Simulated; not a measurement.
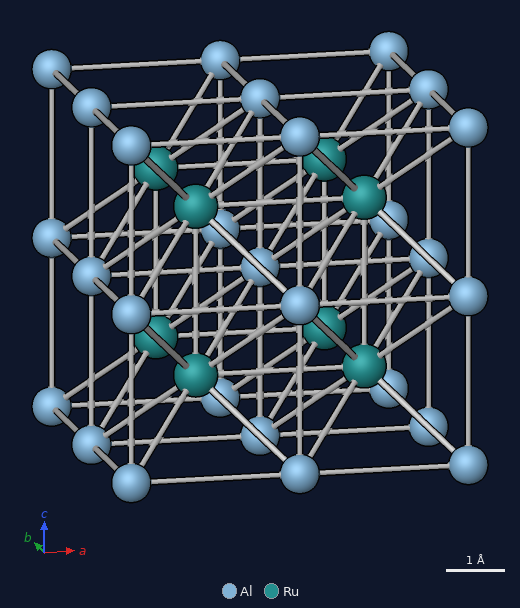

Reference structure: a symmetric starting cell of AlRu. A ball-and-stick model of the cell of the calculation, repeated 2 × 2 × 2 with one cell outlined, seen slightly off an axis.

These are results of DFT PBE, scalar-relativistic, plane waves, PAW, not measurements. Settings: plane-wave cutoff 420 eV; k-point mesh 12 × 12 × 12; occupations gaussian; smearing width 0.1 eV; no spin polarisation.

Change: The cell is strained by −2.0 % along c and −0.5 % across it (volume −2.9 %), the atoms keeping their fractional coordinates. No relaxation follows. The starting cell wasn't computed here and needn't be at equilibrium, so the pressure needn't be due to the change alone.

> What is the effect?

Among the bonded contacts that change: Al–Al 2.992 → 2.933 to 2.978 Å, Ru–Ru 2.992 → 2.933 to 2.978 Å, Al–Ru 2.591 → 2.566 Å. The space group (tolerance 0.01 Å) goes from Pm-3m (No. 221) to P4/mmm (No. 123). The pressure is 9.1 GPa (not all of it need come from the change, since the unchanged cell can be under pressure at this level too). The principal stresses (compression positive) are 11.2 GPa along c and 8.1 GPa across it. All forces vanish by symmetry.

The changed structure in the same view:

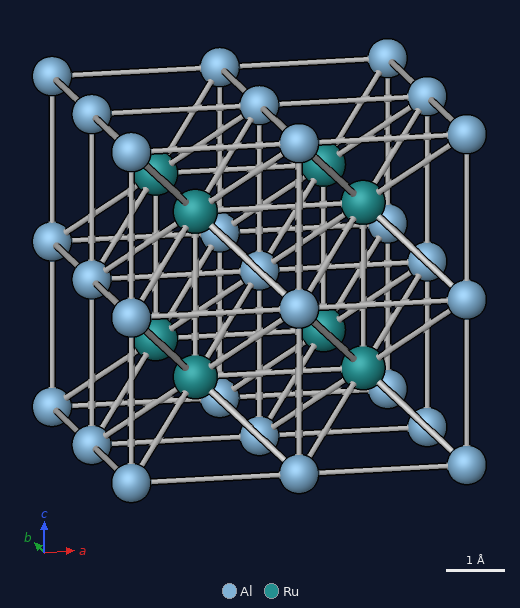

Time and hardware: the PBE single point behind this (2 atoms in its input) took 3.4 s on one thread (processor not recorded). The program was a development build.
